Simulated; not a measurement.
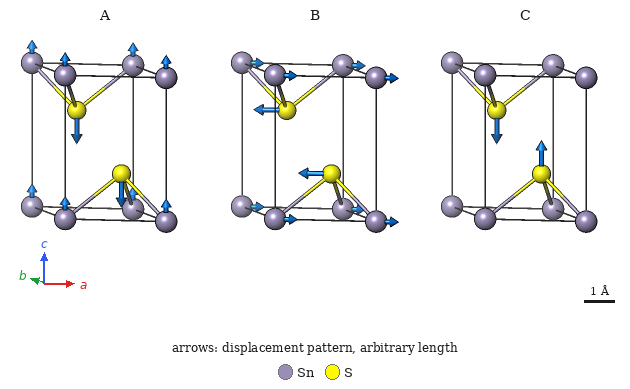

Modes of a crystal of SnS2 relaxed at 18 GPa, space group P-3m1 (No. 164), at the zone centre (one member of each degenerate set). Displacements are drawn as blue arrows; their common scale and sign are arbitrary. A ball-and-stick model of the cell of the calculation, seen slightly off an axis.

These are results of DFT PBEsol, scalar-relativistic, plane waves, PAW, not measurements.

The frequencies depend somewhat on the k-mesh and the smearing.

Give the symmetry species and the selection rules of each.

Answer. A is A₂u, infrared-active by symmetry (355 cm⁻¹). B is E_u, infrared-active by symmetry (244 cm⁻¹). C is A₁g, Raman-active by symmetry (338 cm⁻¹). The crystal has a centre of inversion, so no mode is both. In a metal the free carriers screen the infrared response.

Timing: the PBEsol phonon run behind this took 3.2 min of wall time on one thread of AMD EPYC 7R43 (Zen 3), with a peak memory of 1.2 GiB. The host was shared, and the program was a development build.
